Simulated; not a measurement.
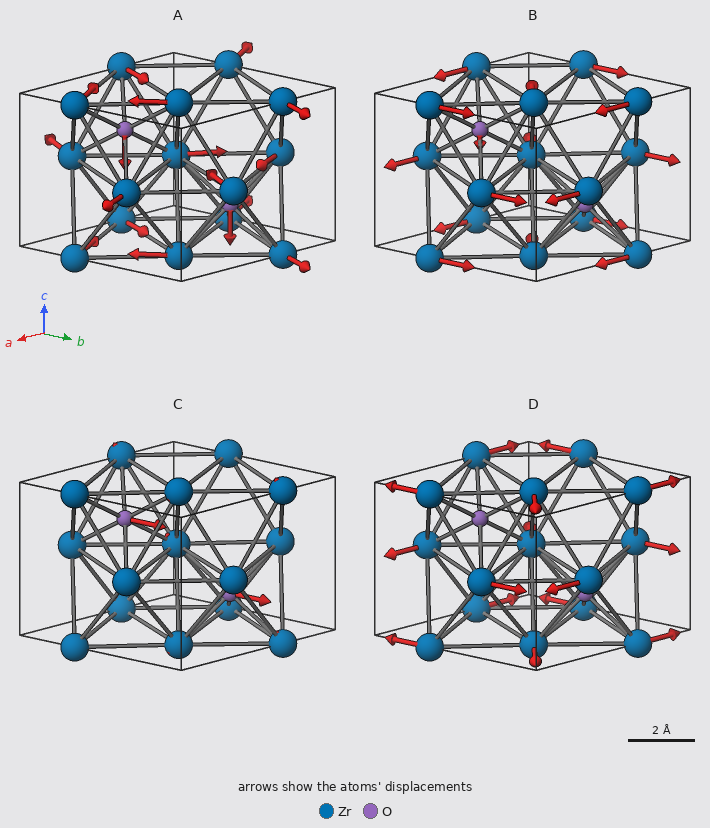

Modes of crystalline Zr3O, space group P6₃22 (No. 182), at the zone centre (one member of each degenerate set). The red arrows give the relative displacements of the atoms. Style: ball-and-stick. Shown: the cell of the calculation, from a free direction.

Level of theory: DFT PBEsol, scalar-relativistic, plane waves, PAW.

Which are infrared-active and which Raman-active?

Answer. A is A₂, infrared-active by symmetry (201 cm⁻¹). B is B₁, silent by symmetry (neither infrared- nor Raman-active) (172 cm⁻¹). C is E₁, infrared- and Raman-active by symmetry (415 cm⁻¹). D is A₁, Raman-active by symmetry (210 cm⁻¹). In a metal the free carriers screen the infrared response.

The PBEsol phonon run behind this took 5.5 min (wall time) on 2 threads of Intel Xeon 6975P-C (Granite Rapids), with a peak memory of 2.8 GiB. The host was shared, and the program was a development build.
